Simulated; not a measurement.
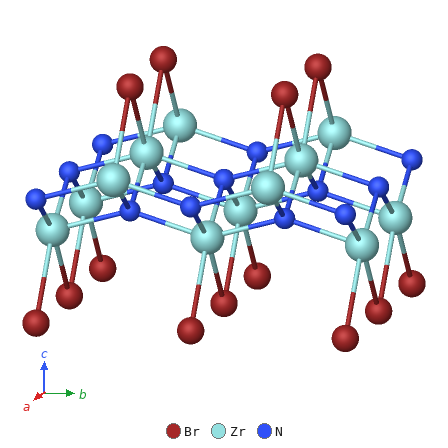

System: ZrBrN (a slab or sheet, periodic in two directions). The picture shows the slab (repeated in the plane, vacuum cut away).

The given structure:
```yaml
crystal:
  lattice:
    - [3.60170, 0.00000, 0.00000]
    - [0.00000, 4.10570, 0.00000]
    - [0.00000, 0.00000, 37.87540]
  atoms:
    - { symbol: Br, position: [0.00000, 0.00000, 0.42134] }
    - { symbol: Zr, position: [0.50000, 0.00000, 0.47662] }
    - { symbol: N, position: [0.50000, 0.50000, 0.49251] }
    - { symbol: N, position: [0.00000, 0.00000, 0.50749] }
    - { symbol: Zr, position: [0.00000, 0.50000, 0.52338] }
    - { symbol: Br, position: [0.50000, 0.50000, 0.57866] }
```

Input of one of the runs behind the figure:
```
crystal:
  lattice:
    - [3.673776965, 0.0, 0.0]
    - [0.0, 4.187823213, 0.0]
    - [0.0, 0.0, 37.8753744109]
  atoms:
    - { symbol: Br, position: [0.0, 0.0, 0.4213423439] }
    - { symbol: Zr, position: [0.5, 0.0, 0.4766249177] }
    - { symbol: "N", position: [0.5, 0.5, 0.4925050059] }
    - { symbol: "N", position: [0.0, 0.0, 0.5074949941] }
    - { symbol: Zr, position: [0.0, 0.5, 0.5233750823] }
    - { symbol: Br, position: [0.5, 0.5, 0.5786576561] }
  periodic: [true, true, false]
basis:
  ecutwfc: 420
kpoints:
  mp_grid: { grid: [8, 8, 1] }
  band_path:
    path:
      - [0, 0, 0]
      - [0.5, 0, 0]
      - [0.5, 0.5, 0]
      - [0, 0.5, 0]
      - [0, 0, 0]
      - [0.5, 0.5, 0]
    npoints: 8
hamiltonian:
  xc: pbe
  dispersion: d3bj
scf:
  occupations: { method: gaussian, width: 0.02 }
output:
  forces: true
  stress: true
  eigenvalues: true
  write_density: true
  write_potential: true
  elf: true
  volumetric_format: npy
relax:
  adjacent_minimum: "off"
  f_tol: 0.01
  max_steps: 40
```

Run as:
```bash
dft run input.yaml --threads 2 --pin off --max-ram 6144MiB --backend cpu --events-out ev --progress --plain --runs-dir out
```

Calculation: a free-standing sheet under strain in its plane, atoms relaxed at each strain, energy counts from the given unstrained cell, the sheet is isolated along c, plane waves with PAW datasets, Γ-centred k mesh. Level: PBE with D3(BJ), no spin polarisation.

- wave cutoff: 420 eV
- k mesh: 8×8×1
- occupations: Gaussian
- smearing width: 0.02 eV
- boundary: isolated
- strain kind: biaxial

Predict the energy change against strain. The strain takes the values −4, −2, 0, 2, 4, 7 %.

The energy rises on both sides of the starting structure, which is therefore the lowest of these points. The energy change is 263 meV/cell at strain −4 % and 686 meV/cell at 7 %; the lowest computed point is at strain 0 % (0 meV/cell), and no other minimum shows.

| strain (%) | energy change (meV/cell) |
| --- | --- |
| −4 | 263 |
| −2 | 64 |
| 0 | 0 |
| 2 | 61 |
| 4 | 234 |
| 7 | 686 |

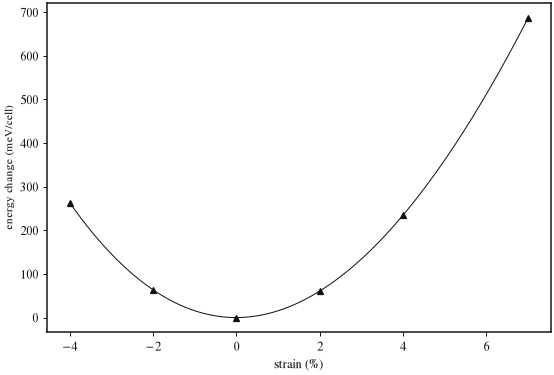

Keep in mind: xc potential rough in thin density.

Wall times with 6 atoms in the input: PBE+D3(BJ) cell relaxation, 75 s; PBE+D3(BJ) relaxation (5 runs), 66 to 90 s each. They ran on 2 threads (processor not recorded). Each time covers all that its run computed. The program was a development build.
